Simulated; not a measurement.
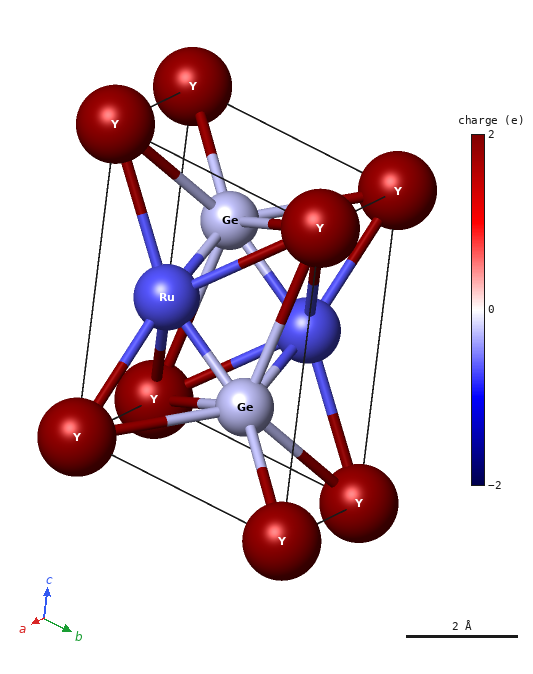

A ball-and-stick picture of a crystal structure, seen slightly off an axis. One cell (the run's own, in a reduced setting) is framed, with atoms on its boundary repeated. The atoms of this YGe2Ru2 cell are coloured by their Bader charge.

The calculation used DFT r2SCAN, scalar-relativistic, plane waves, PAW, with E_cut = 500 eV, k-points about 0.17 Å⁻¹ apart, Gaussian smearing of 0.1 eV, no spin polarisation.

What charges do the elements carry?

Most positive: Y; most negative: Ru. Charges: about Y +1.8 e; Ge -0.2 e; Ru -0.7 e.

The structure was taken from a structure as deposited in the Crystallography Open Database. Earlier steps of the study may have refined or changed the cell and positions. The program was used for an electronic-structure calculation on it.

Time and hardware: the r2SCAN single point behind this (5 atoms in its input) took 11 min of wall time on one thread of Intel Xeon at 2.5 GHz (Skylake/Cascade Lake), with a peak memory of 1.8 GiB. The host was shared with other jobs. The program was a development build.
